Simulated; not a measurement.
## Geometry relaxation, with input and output: Si (part 3 of 4)

Si (14 atoms in the cell); DFT PBE, scalar-relativistic, plane waves, PAW, spin-polarised; cutoff 420 eV, 1×1×1 k-mesh, Gaussian smearing of 0.05 eV, collinear spins. The structure derives from an entry of the Crystallography Open Database. It belongs to a series of runs on one base structure; here: cluster of 14 atoms cut as a sphere about cell point 3/8, atoms shaken.

Geometry of the input (Å; fractional positions):
```
15.3000  0.0000  0.0000
0.0000  15.6000  0.0000
0.0000  0.0000  15.9000
Si 0.3715  0.3703  0.3767
Si 0.4491  0.2706  0.4453
Si 0.4612  0.6220  0.4596
Si 0.3635  0.5475  0.5362
Si 0.7226  0.5485  0.5422
Si 0.4654  0.4463  0.2876
Si 0.4579  0.4494  0.6247
Si 0.5418  0.3634  0.5310
Si 0.5375  0.7246  0.5468
Si 0.6246  0.6280  0.6212
Si 0.5463  0.5332  0.3700
Si 0.5380  0.5402  0.7187
Si 0.2827  0.4533  0.4586
Si 0.6268  0.4648  0.4493
```

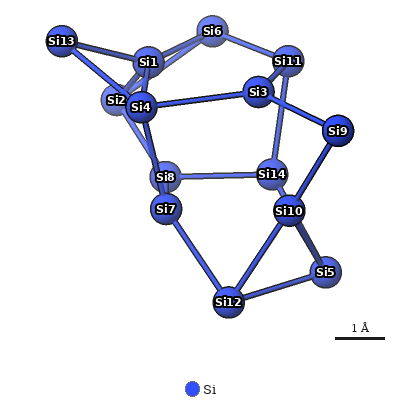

The geometry at step 12 of the log (ball-and-stick view of the molecule without its box, seen at a tilt; atoms are numbered from 1 in the order of the input).

**What the program printed, continued**
```
SCF iter  48: F=-8883.746988 eV  HF=-8883.746988 eV  |F-HF|=3.55e-8  |Δ(HF+E_count)|=   1.26e-8  Δρ=2.21e-7 (↑1.60e-7 ↓2.21e-7)  dr2=3.96e-8  dr2_m=4.04e-10  M=-0.000 μB ∫|m|=0.003 μB  β_m=0.48  ethr=1.00e-12  ⟨swp⟩=6.0  Hψ=520  notcnv=0  recentre
iter 49 did not close the SCF: its close was put off for a magnetic moment that had not settled (scf_convergence_deferred on its scf_iter line)
SCF iter  49: F=-8883.746988 eV  HF=-8883.746988 eV  |F-HF|=1.42e-10  |Δ(HF+E_count)|=   5.89e-9  Δρ=1.49e-7 (↑1.49e-7 ↓1.28e-7)  dr2=2.17e-9  dr2_m=6.14e-10  M=-0.000 μB ∫|m|=0.002 μB  β_m=0.52  ethr=1.00e-12  ⟨swp⟩=5.5  Hψ=535  notcnv=0
iter 50 did not close the SCF: its close was put off for a magnetic moment that had not settled (scf_convergence_deferred on its scf_iter line)
SCF iter  50: F=-8883.746988 eV  HF=-8883.746988 eV  |F-HF|=1.91e-10  |Δ(HF+E_count)|=   3.08e-9  Δρ=1.22e-7 (↑1.09e-7 ↓1.22e-7)  dr2=1.59e-9  dr2_m=4.13e-10  M=-0.000 μB ∫|m|=0.002 μB  β_m=0.51  ethr=1.00e-12  ⟨swp⟩=5.0  Hψ=494  notcnv=0
iter 51 did not close the SCF: its close was put off for a magnetic moment that had not settled (scf_convergence_deferred on its scf_iter line)
SCF iter  51: F=-8883.746988 eV  HF=-8883.746988 eV  |F-HF|=4.95e-10  |Δ(HF+E_count)|=   2.52e-9  Δρ=1.07e-7 (↑1.07e-7 ↓9.37e-8)  dr2=1.55e-9  dr2_m=3.15e-10  M=-0.000 μB ∫|m|=0.001 μB  β_m=0.52  ethr=1.00e-12  ⟨swp⟩=6.0  Hψ=500  notcnv=0
iter 52 did not close the SCF: its close was put off for a magnetic moment that had not settled (scf_convergence_deferred on its scf_iter line)
SCF iter  52: F=-8883.746988 eV  HF=-8883.746988 eV  |F-HF|=8.24e-10  |Δ(HF+E_count)|=   1.89e-9  Δρ=8.08e-8 (↑8.08e-8 ↓8.07e-8)  dr2=1.51e-9  dr2_m=1.94e-10  M=-0.000 μB ∫|m|=0.001 μB  β_m=0.49  ethr=1.00e-12  ⟨swp⟩=6.0  Hψ=512  notcnv=0
iter 53 did not close the SCF: its close was put off for a magnetic moment that had not settled (scf_convergence_deferred on its scf_iter line)
SCF iter  53: F=-8883.746988 eV  HF=-8883.746988 eV  |F-HF|=3.57e-10  |Δ(HF+E_count)|=  8.71e-10  Δρ=6.08e-8 (↑6.08e-8 ↓5.90e-8)  dr2=7.32e-10  dr2_m=1.09e-10  M=-0.000 μB ∫|m|=0.001 μB  β_m=0.51  ethr=1.00e-12  ⟨swp⟩=6.0  Hψ=456  notcnv=0
iter 54 did not close the SCF: its close was put off for a magnetic moment that had not settled (scf_convergence_deferred on its scf_iter line)
SCF iter  54: F=-8883.746988 eV  HF=-8883.746988 eV  |F-HF|=3.64e-10  |Δ(HF+E_count)|=  6.60e-10  Δρ=4.76e-8 (↑4.61e-8 ↓4.76e-8)  dr2=6.02e-10  dr2_m=5.93e-11  M=0.000 μB ∫|m|=0.001 μB  β_m=0.42  ethr=1.00e-12  ⟨swp⟩=5.0  Hψ=483  notcnv=0
SCF iter  55: F=-8883.746988 eV  HF=-8883.746988 eV  |F-HF|=5.46e-12  |Δ(HF+E_count)|=  4.37e-11  Δρ=3.76e-8 (↑3.76e-8 ↓3.34e-8)  dr2=1.32e-10  dr2_m=4.11e-11  M=0.000 μB ∫|m|=0.001 μB  ethr=1.00e-12  ⟨swp⟩=5.0  Hψ=452  notcnv=0
the starting moments were not kept: the SCF closed with an absolute magnetisation of 1.0e-3 μB, where they sum to 5.6 μB in size (14 sites). That is at most 0.1 of that sum. Measured as dr2_m measures the in/out step, that magnetisation stands 2.0e-8 eV from none, at or under the dr2_threshold of 1.0e-7 eV: it is no larger than a step whose dr2_m would equal this threshold.
SCF 2 converged in 55 iterations: F = -8883.746988 eV  dr2 = 1.32e-10
[... from here on the iterations of each SCF are left out, up to the last one ...]
relax step   2: F+E_penalty+E_count = -8883.74698767 eV  Δ(F+E_penalty+E_count) = -1.867e0 eV  max|allowed force component| = 1.486e0 eV/Å  Δτ_max = 0.1949 Å  (55 SCF iters, accepted)
[... from here on the SCF iterations and repeated set-up lines of each step are left out, up to the last step ...]
SCF 3 converged in 51 iterations: F = -8884.816113 eV  dr2 = 1.09e-9
relax step   3: F+E_penalty+E_count = -8884.81611301 eV  Δ(F+E_penalty+E_count) = -1.069e0 eV  max|allowed force component| = 9.496e-1 eV/Å  Δτ_max = 0.1952 Å  (51 SCF iters, accepted)
SCF 4 converged in 61 iterations: F = -8885.440444 eV  dr2 = 4.12e-10
relax step   4: F+E_penalty+E_count = -8885.44044449 eV  Δ(F+E_penalty+E_count) = -6.243e-1 eV  max|allowed force component| = 6.904e-1 eV/Å  Δτ_max = 0.1950 Å  (61 SCF iters, accepted)
SCF 5 converged in 59 iterations: F = -8885.817749 eV  dr2 = 4.74e-9
relax step   5: F+E_penalty+E_count = -8885.81774913 eV  Δ(F+E_penalty+E_count) = -3.773e-1 eV  max|allowed force component| = 4.014e-1 eV/Å  Δτ_max = 0.1950 Å  (59 SCF iters, accepted)
SCF 6 converged in 62 iterations: F = -8885.972702 eV  dr2 = 2.02e-8
relax step   6: F+E_penalty+E_count = -8885.97270151 eV  Δ(F+E_penalty+E_count) = -1.550e-1 eV  max|allowed force component| = 1.091e-1 eV/Å  Δτ_max = 0.1948 Å  (62 SCF iters, accepted)
SCF 7 converged in 58 iterations: F = -8886.037501 eV  dr2 = 3.20e-8
relax step   7: F+E_penalty+E_count = -8886.03750094 eV  Δ(F+E_penalty+E_count) = -6.480e-2 eV  max|allowed force component| = 1.517e-1 eV/Å  Δτ_max = 0.2000 Å  (58 SCF iters, accepted)
SCF 8 converged in 55 iterations: F = -8886.156816 eV  dr2 = 3.75e-9
relax step   8: F+E_penalty+E_count = -8886.15681625 eV  Δ(F+E_penalty+E_count) = -1.193e-1 eV  max|allowed force component| = 3.569e-1 eV/Å  Δτ_max = 0.1956 Å  (55 SCF iters, accepted)
SCF 9 converged in 53 iterations: F = -8886.361416 eV  dr2 = 2.19e-10
relax step   9: F+E_penalty+E_count = -8886.36141609 eV  Δ(F+E_penalty+E_count) = -2.046e-1 eV  max|allowed force component| = 4.884e-1 eV/Å  Δτ_max = 0.1957 Å  (53 SCF iters, accepted)
SCF 10 converged in 55 iterations: F = -8886.694645 eV  dr2 = 1.72e-10
relax step  10: F+E_penalty+E_count = -8886.69464488 eV  Δ(F+E_penalty+E_count) = -3.332e-1 eV  max|allowed force component| = 4.324e-1 eV/Å  Δτ_max = 0.1946 Å  (55 SCF iters, accepted)
SCF 11 converged in 38 iterations: F = -8886.979042 eV  dr2 = 6.24e-10
relax step  11: F+E_penalty+E_count = -8886.97904160 eV  Δ(F+E_penalty+E_count) = -2.844e-1 eV  max|allowed force component| = 3.416e-1 eV/Å  Δτ_max = 0.1954 Å  (38 SCF iters, accepted)
SCF 12 converged in 27 iterations: F = -8887.166927 eV  dr2 = 2.29e-10
relax step  12: F+E_penalty+E_count = -8887.16692715 eV  Δ(F+E_penalty+E_count) = -1.879e-1 eV  max|allowed force component| = 3.051e-1 eV/Å  Δτ_max = 0.1950 Å  (27 SCF iters, accepted)
SCF 13 converged in 22 iterations: F = -8887.363160 eV  dr2 = 2.39e-10
relax step  13: F+E_penalty+E_count = -8887.36315988 eV  Δ(F+E_penalty+E_count) = -1.962e-1 eV  max|allowed force component| = 4.242e-1 eV/Å  Δτ_max = 0.1960 Å  (22 SCF iters, accepted)
SCF 14 converged in 23 iterations: F = -8887.555180 eV  dr2 = 5.57e-11
relax step  14: F+E_penalty+E_count = -8887.55517965 eV  Δ(F+E_penalty+E_count) = -1.920e-1 eV  max|allowed force component| = 4.819e-1 eV/Å  Δτ_max = 0.1953 Å  (23 SCF iters, accepted)
SCF 15 converged in 23 iterations: F = -8887.711925 eV  dr2 = 3.09e-10
relax step  15: F+E_penalty+E_count = -8887.71192473 eV  Δ(F+E_penalty+E_count) = -1.567e-1 eV  max|allowed force component| = 2.934e-1 eV/Å  Δτ_max = 0.1949 Å  (23 SCF iters, accepted)
SCF 16 converged in 22 iterations: F = -8887.845787 eV  dr2 = 4.81e-10
relax step  16: F+E_penalty+E_count = -8887.84578706 eV  Δ(F+E_penalty+E_count) = -1.339e-1 eV  max|allowed force component| = 2.128e-1 eV/Å  Δτ_max = 0.1949 Å  (22 SCF iters, accepted)
SCF 17 converged in 21 iterations: F = -8887.928955 eV  dr2 = 5.02e-11
relax step  17: F+E_penalty+E_count = -8887.92895479 eV  Δ(F+E_penalty+E_count) = -8.317e-2 eV  max|allowed force component| = 2.981e-1 eV/Å  Δτ_max = 0.1954 Å  (21 SCF iters, accepted)
SCF 18 converged in 19 iterations: F = -8887.973937 eV  dr2 = 4.89e-11
relax step  18: F+E_penalty+E_count = -8887.97393715 eV  Δ(F+E_penalty+E_count) = -4.498e-2 eV  max|allowed force component| = 1.519e-1 eV/Å  Δτ_max = 0.1146 Å  (19 SCF iters, accepted)
SCF 19 converged in 19 iterations: F = -8887.989552 eV  dr2 = 1.00e-10
relax step  19: F+E_penalty+E_count = -8887.98955211 eV  Δ(F+E_penalty+E_count) = -1.561e-2 eV  max|allowed force component| = 1.498e-1 eV/Å  Δτ_max = 0.1086 Å  (19 SCF iters, accepted)
SCF 20 converged in 19 iterations: F = -8887.997573 eV  dr2 = 4.51e-11
relax step  20: F+E_penalty+E_count = -8887.99757309 eV  Δ(F+E_penalty+E_count) = -8.021e-3 eV  max|allowed force component| = 1.307e-1 eV/Å  Δτ_max = 0.0736 Å  (19 SCF iters, accepted)
SCF 21 converged in 16 iterations: F = -8888.003831 eV  dr2 = 1.97e-10
relax step  21: F+E_penalty+E_count = -8888.00383082 eV  Δ(F+E_penalty+E_count) = -6.258e-3 eV  max|allowed force component| = 5.511e-2 eV/Å  Δτ_max = 0.0352 Å  (16 SCF iters, accepted)
SCF iter   1: F=—  HF=-8888.005214 eV  |F-HF|=—  |Δ(HF+E_count)|=         —  Δρ=9.13e-5 (↑9.13e-5 ↓8.57e-5)  dr2=1.39e-3  dr2_m=1.42e-5  M=0.000 μB ∫|m|=0.010 μB  β_m=0.30  ethr=2.18e-5  ⟨swp⟩=3.0  Hψ=194  notcnv=0  defer=20
preconditioner: auto → Resta (q_TF=auto, 1.351 Å⁻¹)  ε∞=1.5  [insulator: Δε(μ)=0.728 eV  Ē_g=6.388 eV  σ=0.050 eV  W_gap=1.00  n_scr=162 (ndim 8)  ℏωp=4.3 eV  f_vac=0.820  D(μ)=0.00/eV (n_scr^D=0)  ε∞_Penn≈1.5  vacuum switching on, ρ_ref=3.0e-3 e/Å³]
spin=Collinear: Resta preconditioning applied to the charge; magnetization (m = ρ↑ − ρ↓) channel mixes plain (no charge-response kernel on spin).
SCF iter   2: F=—  HF=-8888.005013 eV  |F-HF|=—  |Δ(HF+E_count)|=   2.01e-4  Δρ=6.10e-5 (↑6.10e-5 ↓5.62e-5)  dr2=4.59e-4  dr2_m=7.93e-6  M=0.000 μB ∫|m|=0.008 μB  β_m=0.43  ethr=2.48e-6  ⟨swp⟩=2.0  Hψ=152  notcnv=0  defer=20
SCF iter   3: F=—  HF=-8888.005003 eV  |F-HF|=—  |Δ(HF+E_count)|=   1.00e-5  Δρ=3.08e-5 (↑3.08e-5 ↓2.81e-5)  dr2=3.93e-4  dr2_m=2.36e-6  M=0.000 μB ∫|m|=0.005 μB  β_m=0.39  ethr=8.19e-7  ⟨swp⟩=3.0  Hψ=126  notcnv=0  defer=20
SCF iter   4: F=—  HF=-8888.004970 eV  |F-HF|=—  |Δ(HF+E_count)|=   3.35e-5  Δρ=1.31e-5 (↑1.31e-5 ↓1.18e-5)  dr2=7.26e-5  dr2_m=7.61e-7  M=0.000 μB ∫|m|=0.003 μB  β_m=0.36  ethr=7.03e-7  ⟨swp⟩=2.0  Hψ=88  notcnv=0  defer=20
SCF iter   5: F=—  HF=-8888.005194 eV  |F-HF|=—  |Δ(HF+E_count)|=   2.25e-4  Δρ=6.18e-6 (↑6.18e-6 ↓5.72e-6)  dr2=1.08e-5  dr2_m=3.20e-7  M=0.000 μB ∫|m|=0.002 μB  β_m=0.34  ethr=1.30e-7  ⟨swp⟩=2.0  Hψ=88  notcnv=0  defer=20
SCF iter   6: F=—  HF=-8888.005194 eV  |F-HF|=—  |Δ(HF+E_count)|=   6.70e-8  Δρ=3.39e-6 (↑3.32e-6 ↓3.39e-6)  dr2=1.48e-6  dr2_m=1.60e-7  M=0.000 μB ∫|m|=0.002 μB  β_m=0.37  ethr=1.94e-8  ⟨swp⟩=2.0  Hψ=94  notcnv=0  defer=20
SCF iter   7: F=—  HF=-8888.005195 eV  |F-HF|=—  |Δ(HF+E_count)|=   4.29e-7  Δρ=1.96e-6 (↑1.74e-6 ↓1.96e-6)  dr2=3.44e-7  dr2_m=7.01e-8  M=0.000 μB ∫|m|=0.001 μB  β_m=0.39  ethr=2.65e-9  ⟨swp⟩=2.0  Hψ=116  notcnv=0  defer=20
iter 8 did not close the SCF: its close was put off for a magnetic moment that had not settled (scf_convergence_deferred on its scf_iter line)
SCF iter   8: F=-8888.005195 eV  HF=-8888.005195 eV  |F-HF|=2.91e-8  |Δ(HF+E_count)|=   2.36e-7  Δρ=1.03e-6 (↑8.90e-7 ↓1.03e-6)  dr2=7.72e-8  dr2_m=2.50e-8  M=0.000 μB ∫|m|=0.001 μB  β_m=0.40  ethr=1.79e-10  ⟨swp⟩=21.5  Hψ=795  notcnv=0
iter 9 did not close the SCF: its close was put off for a magnetic moment that had not settled (scf_convergence_deferred on its scf_iter line)
SCF iter   9: F=-8888.005195 eV  HF=-8888.005195 eV  |F-HF|=4.26e-10  |Δ(HF+E_count)|=   7.56e-8  Δρ=5.84e-7 (↑5.49e-7 ↓5.84e-7)  dr2=3.40e-8  dr2_m=9.63e-9  M=0.000 μB ∫|m|=0.000 μB  β_m=0.40  ethr=1.38e-10  ⟨swp⟩=8.0  Hψ=548  notcnv=0
iter 10 did not close the SCF: its close was put off for a magnetic moment that had not settled (scf_convergence_deferred on its scf_iter line)
SCF iter  10: F=-8888.005195 eV  HF=-8888.005195 eV  |F-HF|=4.33e-9  |Δ(HF+E_count)|=   2.13e-8  Δρ=3.81e-7 (↑3.81e-7 ↓3.74e-7)  dr2=9.59e-9  dr2_m=4.51e-9  M=0.000 μB ∫|m|=0.000 μB  β_m=0.40  ethr=6.07e-11  ⟨swp⟩=7.0  Hψ=529  notcnv=0
iter 11 did not close the SCF: its close was put off for a magnetic moment that had not settled (scf_convergence_deferred on its scf_iter line)
SCF iter  11: F=-8888.005195 eV  HF=-8888.005195 eV  |F-HF|=4.03e-9  |Δ(HF+E_count)|=   1.10e-8  Δρ=2.44e-7 (↑2.44e-7 ↓2.30e-7)  dr2=1.31e-9  dr2_m=1.86e-9  M=0.000 μB ∫|m|=0.000 μB  β_m=0.44  ethr=1.71e-11  ⟨swp⟩=7.0  Hψ=538  notcnv=0
iter 12 did not close the SCF: its close was put off for a magnetic moment that had not settled (scf_convergence_deferred on its scf_iter line)
SCF iter  12: F=-8888.005195 eV  HF=-8888.005195 eV  |F-HF|=8.26e-10  |Δ(HF+E_count)|=   6.39e-9  Δρ=1.15e-7 (↑1.15e-7 ↓1.08e-7)  dr2=3.40e-10  dr2_m=4.07e-10  M=0.000 μB ∫|m|=0.000 μB  β_m=0.49  ethr=2.33e-12  ⟨swp⟩=6.0  Hψ=524  notcnv=0
iter 13 did not close the SCF: its close was put off for a magnetic moment that had not settled (scf_convergence_deferred on its scf_iter line)
SCF iter  13: F=-8888.005195 eV  HF=-8888.005195 eV  |F-HF|=6.80e-10  |Δ(HF+E_count)|=   1.61e-9  Δρ=5.80e-8 (↑5.80e-8 ↓5.43e-8)  dr2=9.87e-10  dr2_m=8.06e-11  M=0.000 μB ∫|m|=0.000 μB  β_m=0.40  ethr=1.00e-12  ⟨swp⟩=6.0  Hψ=468  notcnv=0
SCF iter  14: F=-8888.005195 eV  HF=-8888.005195 eV  |F-HF|=2.55e-11  |Δ(HF+E_count)|=  8.73e-11  Δρ=4.08e-8 (↑3.72e-8 ↓4.08e-8)  dr2=1.83e-10  dr2_m=4.26e-11  M=0.000 μB ∫|m|=0.000 μB  ethr=1.00e-12  ⟨swp⟩=6.0  Hψ=453  notcnv=0
the starting moments were not kept: the SCF closed with an absolute magnetisation of 3.7e-5 μB, where they sum to 5.6 μB in size (14 sites). That is at most 0.1 of that sum. Measured as dr2_m measures the in/out step, that magnetisation stands 4.5e-11 eV from none, at or under the dr2_threshold of 1.0e-7 eV: it is no larger than a step whose dr2_m would equal this threshold.
SCF 22 converged in 14 iterations: F = -8888.005195 eV  dr2 = 1.83e-10
relax step  22: F+E_penalty+E_count = -8888.00519503 eV  Δ(F+E_penalty+E_count) = -1.364e-3 eV  max|allowed force component| = 2.952e-2 eV/Å  Δτ_max = 0.0145 Å  (14 SCF iters, accepted)
```

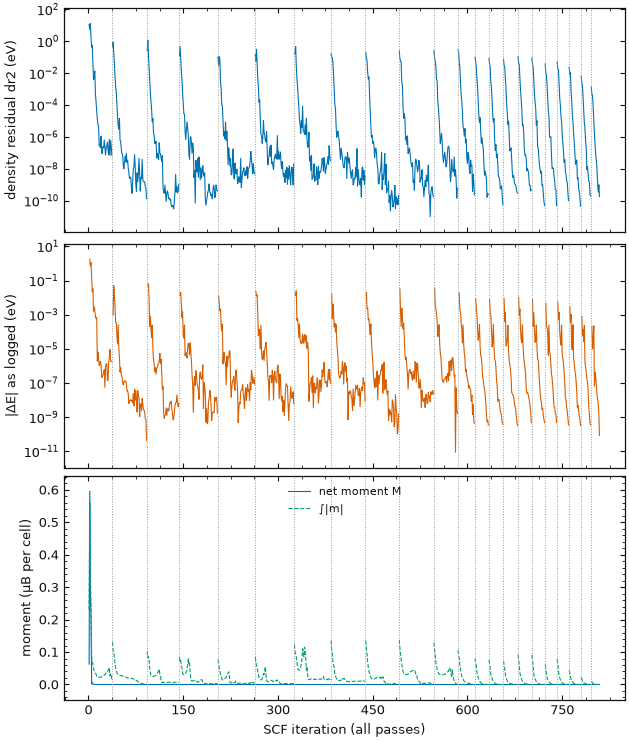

Convergence of the self-consistent field: density residual dr2, size of the energy change and magnetic moment against the SCF iteration. The dotted lines part the SCF passes of the relaxation: geometry steps, rejected trials and re-solves on a re-selected basis. The 22 passes take 14 to 62 iterations each, 809 in all. The net moment goes from 0.1 to 0.0 μB per cell, and ∫|m| falls to zero.

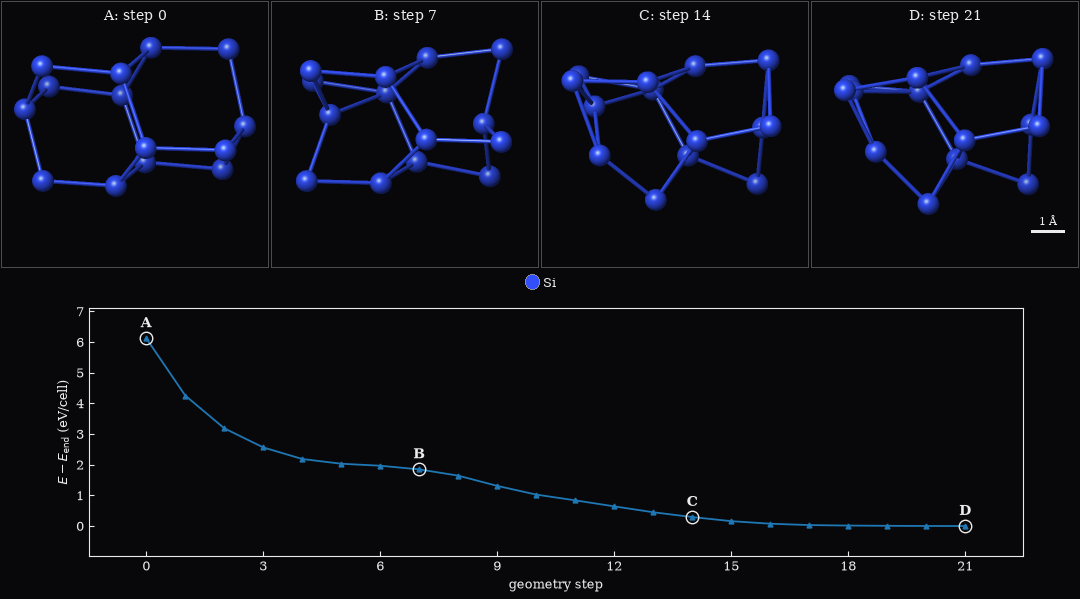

Frames of the relaxation (ball-and-stick view of the molecule without its box, seen at a tilt) above the curves, on which the letters mark them (the first geometry is step 0 here and step 1 in the log).

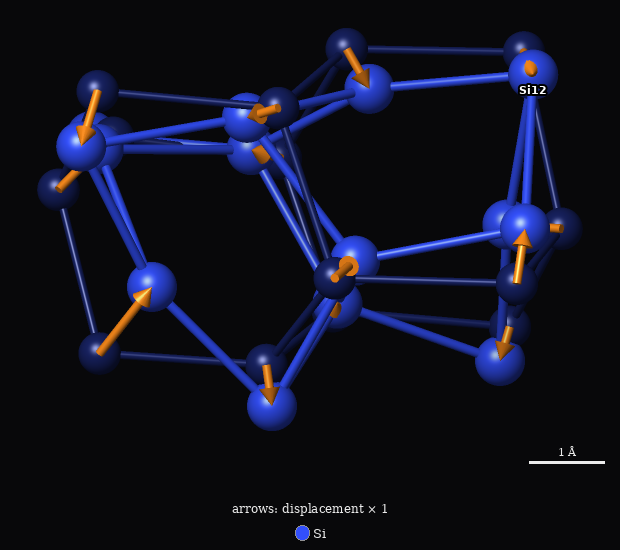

Start (faint) and end (solid) with the displacements as orange arrows, at true length (ball-and-stick view of the molecule without its box, seen at a tilt). The two geometries are laid on each other by the best rigid fit. The largest move after the best rigid fit is that of Si6, 1.22 Å. Among the contacts that change: Si5–Si12 3.983 → 2.456 Å, Si2–Si6 3.724 → 2.373 Å, Si1–Si4 3.753 → 2.502 Å, Si3–Si14 3.529 → 2.519 Å. New bonds form: Si1–Si4 (3.75 → 2.50 Å), Si2–Si6 (3.72 → 2.37 Å), Si3–Si14 (3.53 → 2.52 Å), Si5–Si12 (3.98 → 2.46 Å). Among the angles that change: Si9–Si10–Si12 111.8° → 171.9°, Si2–Si1–Si13 115.5° → 170.4°, Si5–Si10–Si12 113.1° → 61.2°. Over 21 geometry steps the energy falls by 141.3 kcal/mol. Largest force component: 3.6 eV/Å at the start, 0.03 eV/Å at the end. (Atoms are counted from 1 in the order of the input.)

A run of the PBE relaxation behind this (14 atoms in its input) took 23 min of wall time on 4 threads of Intel Xeon Platinum 8259CL (Skylake/Cascade Lake), with a peak memory of 2.7 GiB. Command: `dft run input.yaml --threads 4 --pin off --max-ram 12288MiB --backend cpu --events-out ev --progress --plain --runs-dir out`. The host was shared with other jobs. The program was a development build.
